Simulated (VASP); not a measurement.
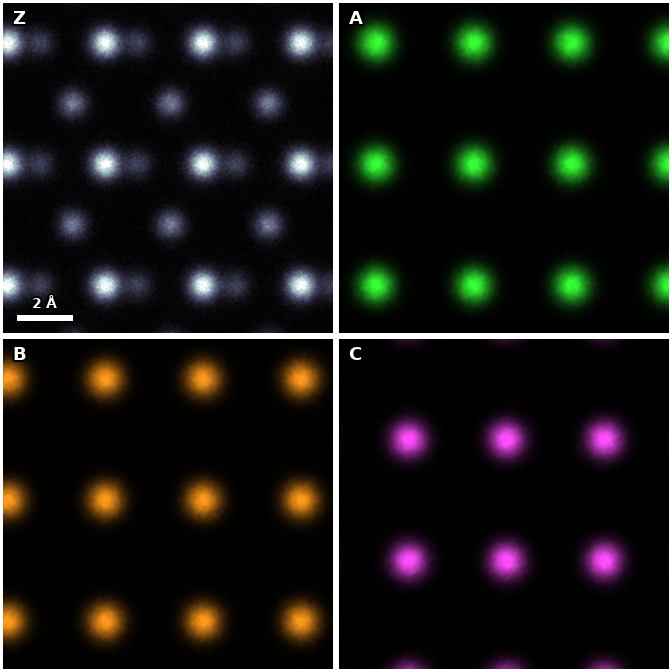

CaGaSi (P-6m2, No. 187) along [100]. Panel Z: The image is simulated as a sum over atoms of Z^1.7, blurred by a 0.79 Å probe (no channelling). The probe carries 15 % of its weight in a tail 2.5 times as wide. Shot noise was added. The other panels are simulated element maps (the number of atoms of one element along the beam, blurred by 1.0 Å, with counting noise; each on its own scale, no channelling). Model: a cell listed in the Materials Project, as set up for an electronic-structure calculation.

```
Ga Ca Si
1.0
     4.10792    0.00000    0.00000
    -2.05396    3.55756    0.00000
     0.00000    0.00000    4.40848
Ga Ca Si
1 1 1
Direct
  0.00000 0.00000 0.50000
  0.66667 0.33333 0.00000
  0.33333 0.66667 0.50000
```

### Which element does each lettered map show?

A: Si, B: Ga, C: Ca. The projected cell (3.56 × 4.41 Å, 90°) holds 3 columns: 1 of Ga, 1 of Ca and 1 of Si. No column is shared by two of the mapped elements.

The PBE single point behind this (3 atoms in its input) needed 65 s (wall time) on one MPI rank of Intel Xeon Platinum 8488C (Sapphire Rapids). The command was `mpirun -np 1 vasp_std > vasp.out`. The host was shared, so the time is rough.
